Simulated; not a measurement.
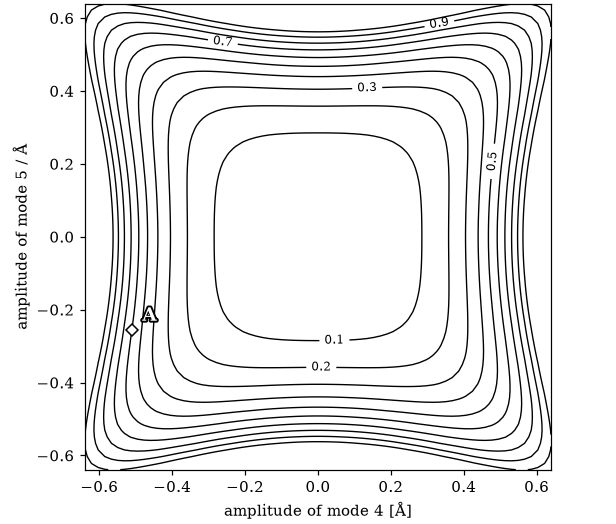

AgCl (Fm-3m, No. 225; 2 atoms in the cell). The energy is mapped over two normal modes frozen in (zone-centre modes of the 2-atom cell of this scan). The first coordinate is: amplitude of mode 4 (92 cm⁻¹), largest displacement; the second: amplitude of mode 5 (92 cm⁻¹), largest displacement. Nothing is relaxed (the cell and all other modes fixed). The scan uses an 11 × 11 grid; 21 points were computed and 100 follow by symmetry. Points are written as (first, second). Energies: eV per cell, counted from the lowest grid point. Method: DFT PBE, scalar-relativistic, plane waves, PAW. Settings: cutoff 420 eV, k-mesh 8×8×8, gaussian smearing 0.05 eV, no spin polarisation.

The picture shows contour lines labelled in eV (none above 1), the point A. Between grid points the surface is interpolated.

### Is A at rest? If not, where is it pushed?

A, at (−0.511 Å, −0.256 Å), is not a stationary point. The computed force is 4.2 eV for each Å towards larger values of the first coordinate and 0.54 eV for each Å towards smaller values of the second coordinate.

The run behind this (2 atoms in its input) took 2.5 min (wall time) on one thread of Arm Neoverse V1. Launch command: `dft run input.yaml --threads 1 --pin off --max-ram 2048MiB --backend cpu --events-out ev --progress --plain --runs-dir out`. The host was shared, and the program was a development build.
